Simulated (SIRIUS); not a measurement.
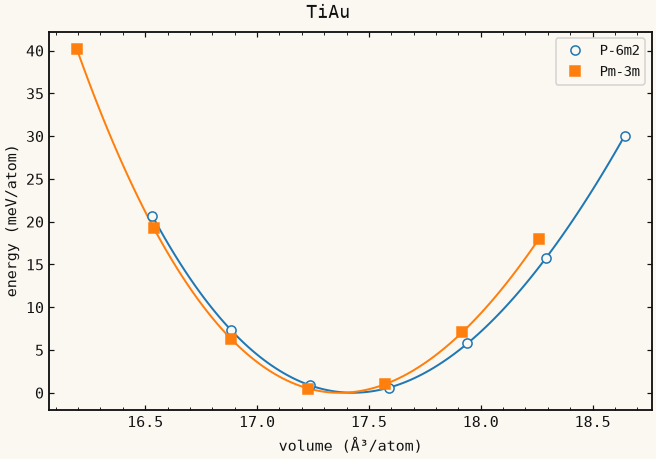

Plotted: energy against volume, with one curve for each structure, for TiAu. Each energy curve has its own zero, so the curves don't rank the structures.

Calculation (SIRIUS 7.12.0): all-electron LAPW DFT, no spin polarisation; energies at scaled volumes of the given cell, shape and fractions fixed, counted from the fit's minimum, third-order Birch-Murnaghan fit. Level: PBE.

```csv
setting,value
occupations,Fermi–Dirac
smearing width,0.05 eV
potentials,all electron FP LAPW
```

Settings that differ: P-6m2: k mesh 10×10×6; Pm-3m: k mesh 8×8×8.

Give the values behind the plot as a table.

P-6m2:
```tsv
volume (Å³/atom)	energy (meV/atom)
16.53	20.65
16.88	7.28
17.24	0.87
17.59	0.59
17.94	5.78
18.29	15.71
18.64	30.06
```

Pm-3m:
```tsv
volume (Å³/atom)	energy (meV/atom)
16.19	40.19
16.54	19.27
16.88	6.32
17.23	0.47
17.57	1.04
17.92	7.06
18.26	18.03
```

Limits of the calculation: spin-orbit coupling left out, heavy elements; the atomic fractions, and in a volume scan the shape, are frozen while scaling, which makes layered, chain and framework solids too stiff.

Timing: of two timed runs behind this (PBE equation of state; inputs of 2 atoms), the shorter needed 9.8 min of wall time and the longer 12 min, on one thread of Arm Neoverse V2. The hosts were shared with other jobs.
